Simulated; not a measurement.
## A series of single points on Nb₂N

System: Nb₂N (3 atoms in the cell).
Method: DFT PBEsol, scalar-relativistic, plane waves, PAW, PAW set soft_1, no spin polarisation.

The 7 runs differ only in the geometry, by a shift of atoms along one path in a fixed cell. The shift s is measured from run 4: Nb1 moves along the Cartesian direction (0.00, 0.80, −0.60), and Nb2 with it in fixed proportion. The structure derives from a Materials Project entry.

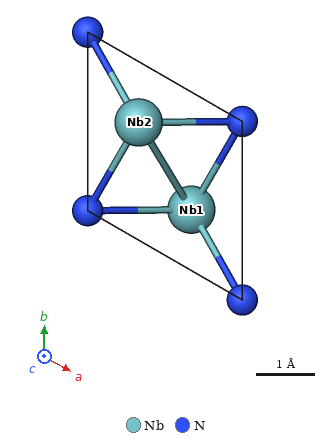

Figure 1. The structure of run 4 (ball-and-stick view of the cell of the calculation, along the c axis; atoms are numbered from 1 in the order of the input). An atom can appear more than once, as a periodic image.

**Input of run 4**
```yaml
crystal:
  lattice:
    - [3.114200026, 0.0, 0.0]
    - [-1.557100013, 2.696976335, 0.0]
    - [0.0, 0.0, 4.7992969389]
  atoms:
    - { symbol: Nb, position: [0.6704301405, 0.3408602811, 0.2570007593] }
    - { symbol: Nb, position: [0.3295698595, 0.6591397189, 0.7429992407] }
    - { symbol: "N", position: [0.0, 0.0, 0.5] }
basis:
  ecutwfc: 520.0
kpoints:
  mp_grid: { grid: [15, 15, 8] }
hamiltonian:
  xc: pbesol
  pseudopotentials: { kind: paw, paw: { folder: soft_1 } }
scf:
  occupations: { method: gaussian, width: 0.15 }
output:
  forces: true
  stress: true
  eigenvalues: true
```

Command:
```bash
dft run input.yaml --threads 2 --pin off --max-ram 4096MiB --backend cpu --events-out ev --progress --plain --runs-dir out
```

Run 3 differs from it as follows:
```diff
-    - { symbol: Nb, position: [0.6704301405, 0.3408602811, 0.2570007593] }
-    - { symbol: Nb, position: [0.3295698595, 0.6591397189, 0.7429992407] }
+    - { symbol: Nb, position: [0.6666666667, 0.3333333333, 0.2601262171] }
+    - { symbol: Nb, position: [0.3333333333, 0.6666666667, 0.7398737829] }
```

**Results, with one run withheld**

| run | shift s of Nb1 (Å) | free energy per atom, from the lowest run given (meV) | pressure (GPa) | force along the path (eV/Å) |
| --- | --- | --- | --- | --- |
| 1 | −0.0756 | 34.06 | 5.73 | 2.684 |
| 2 | −0.0505 | 15.46 | 3.93 | 1.757 |
| 3 | −0.0252 | ? | ? | ? |
| 4 | 0.0000 | 0.00 | 1.21 | 0.147 |
| 5 | 0.0252 | 1.65 | 0.27 | −0.528 |
| 6 | 0.0504 | 8.59 | −0.43 | −1.103 |
| 7 | 0.0756 | 20.01 | −0.89 | −1.618 |

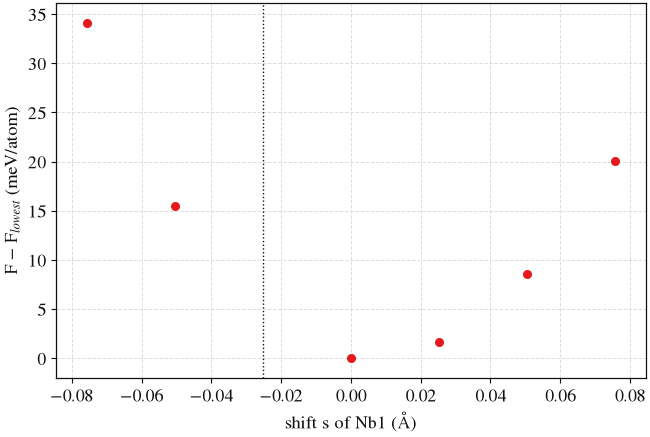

Figure 2. Free energy per atom of the runs given; the dotted line marks run 3.

What should run 3 give?

A cubic polynomial in the coordinate, fitted to the 6 runs given, misses them by at most 0.02 meV per atom. With x = s − 0.0042, it reads F = −0.13581 − 8.1502 x + 4632.8 x² − 7947.1 x³ (meV per atom). At run 3 it gives 4.31 meV per atom, and the run itself gives 4.35. The slope of the fit gives a force −dF/ds of 0.903 eV/Å along the path (summed over the atoms that move), and the printed forces give 0.904 eV/Å. The fit has its minimum at s = 0.0051 Å.

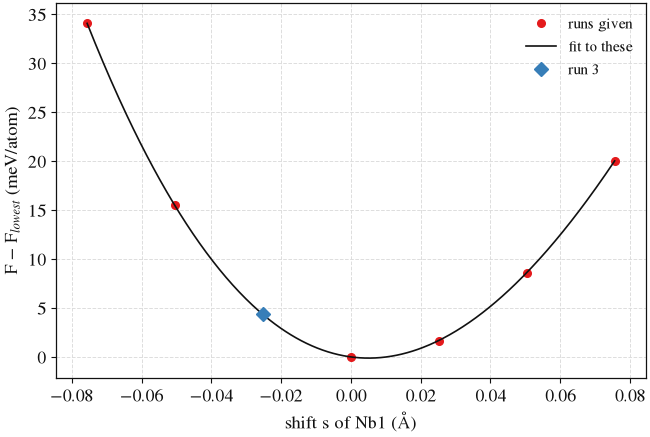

Figure 3. The fit and the withheld run.

**Output, shortened to warnings, some set-up lines, iterations and results (run 3)**
```
Warning: [file] the record states the generating functional pbe (its physics header spells it `PBE`), which answers neither for hamiltonian.xc's functional nor for the pbesol family's — results may be inconsistent (PPs are generated against a specific XC)
Warning: [file] the record states the generating functional pbe (its physics header spells it `PBE`), which answers neither for hamiltonian.xc's functional nor for the pbesol family's — results may be inconsistent (PPs are generated against a specific XC)
Basis set: ecut = 520 eV, 1091 PW (Γ), exchange–correlation on 48×48×72 points (8 copies of the dense FFT grid, shifted against one another)
Symmetry: 12 space group operations
k-points: 192 of 1800
Initial density: superposition of atomic densities (chi_scale 0.1, normalization cell, long waves kept (reshape's long-wave potential 0.05 eV rms))
[...]
SCF iter   1: F=—  HF=-9373.417956 eV  |F-HF|=—  |Δ(HF+E_count)|=         —  Δρ=7.80e-2  dr2=3.58e0  ethr=3.10e-3  ⟨swp⟩=5.0  Hψ=15936  notcnv=0
SCF iter   2: F=—  HF=-9372.659100 eV  |F-HF|=—  |Δ(HF+E_count)|=   7.59e-1  Δρ=4.63e-2  dr2=1.28e0  ethr=3.10e-3  ⟨swp⟩=2.7  Hψ=7957  notcnv=0  defer=41
SCF iter   3: F=—  HF=-9372.286730 eV  |F-HF|=—  |Δ(HF+E_count)|=   3.72e-1  Δρ=1.07e-2  dr2=1.46e-1  ethr=3.10e-3  ⟨swp⟩=3.3  Hψ=7721  notcnv=0  defer=41
SCF iter   4: F=—  HF=-9372.254252 eV  |F-HF|=—  |Δ(HF+E_count)|=   3.25e-2  Δρ=2.92e-3  dr2=7.60e-3  ethr=4.71e-4  ⟨swp⟩=2.0  Hψ=6813  notcnv=0  defer=48
SCF iter   5: F=—  HF=-9372.252922 eV  |F-HF|=—  |Δ(HF+E_count)|=   1.33e-3  Δρ=6.62e-4  dr2=1.09e-4  ethr=2.45e-5  ⟨swp⟩=2.1  Hψ=5373  notcnv=0  defer=48
SCF iter   6: F=—  HF=-9372.252976 eV  |F-HF|=—  |Δ(HF+E_count)|=   5.35e-5  Δρ=1.25e-4  dr2=1.94e-6  ethr=3.51e-7  ⟨swp⟩=2.1  Hψ=5582  notcnv=0  defer=48
SCF iter   7: F=—  HF=-9372.253000 eV  |F-HF|=—  |Δ(HF+E_count)|=   2.44e-5  Δρ=1.90e-5  dr2=4.17e-8  ethr=3.23e-10  ⟨swp⟩=5.3  Hψ=19545  notcnv=0
SCF iter   8: F=-9372.253000 eV  HF=-9372.253000 eV  |F-HF|=1.16e-10  |Δ(HF+E_count)|=   5.82e-8  Δρ=1.87e-6  dr2=5.14e-10  ethr=1.34e-10  ⟨swp⟩=2.5  Hψ=12525  notcnv=0
SCF 1 converged in 8 iterations: F = -9372.253000 eV  dr2 = 5.14e-10
SCF converged after 8 iterations
Free energy (F): -9372.253000 eV
Harris-Foulkes:  -9372.253000 eV  (|F-HF|=1.16e-10)
Internal energy: -9372.241253 eV  (E = F + TS)
E sigma→0 (E₀):  -9372.247127 eV
Entropy (-TS):   -0.011747 eV (-3.916 meV/atom)
Fermi energy:    18.541065 eV
--- Per-component energies (eV) ---
  E_band       = -107.105746
  E_kinetic    = 877.609530
  E_local      = -1488.698303  (includes V_loc(G=0)·N_el)
  E_nonlocal   = 225.296532
  E_hartree    = 506.502712
  E_xc         = -390.018907
  E_vxc        = -477.640910  (∫ρ·V_xc dr)
  E_paw        = -6175.202555  (= ΣΔE_a)
  E_vpaw       = -256.677966  (= ΣTr[D̂ρ^β])
  E_aug_tail   = 0.000014  (compensation charges beyond the density's cutoff)
  E_ewald      = -2928.135795
  E_core_change = 0.405518  (= ΣΔE_core)
  E_smearing   = -0.011747  (= −TS)
  E_closure    = 0.000000  (closes the sum)
  Σ components = -9372.253000   (vs F -9372.253000, Δ=0.00e0)
--- Forces (eV/Å), atoms counted from 1 ---
  atom   1  Nb    -0.00000000    -0.00000000    -0.75909635
  atom   2  Nb     0.00000000     0.00000000     0.75909635
  atom   3  N      0.00000000     0.00000000     0.00000000
  max |Σ_I F_I| component: 3.70e-17 eV/Å
--- Stress (GPa, compression-positive) ---
        3.015767       0.000000      -0.000000
       -0.000000       3.015767      -0.000000
       -0.000000      -0.000000       1.252079
  P = ⅓ Tr σ = 2.4279 GPa (24.279 kbar)
```

The program warns: the PAW datasets were made with another functional. The cell holds an odd number of electrons but the run has no spin polarisation.

Run times: 7 timed runs behind this (PBEsol single point; inputs of 3 atoms) needed 3 to 7.6 s of wall time each (median 6.4 s), on 2 threads of Intel Xeon 6975P-C (Granite Rapids). The hosts were shared, so the times are rough. The program was a development build.
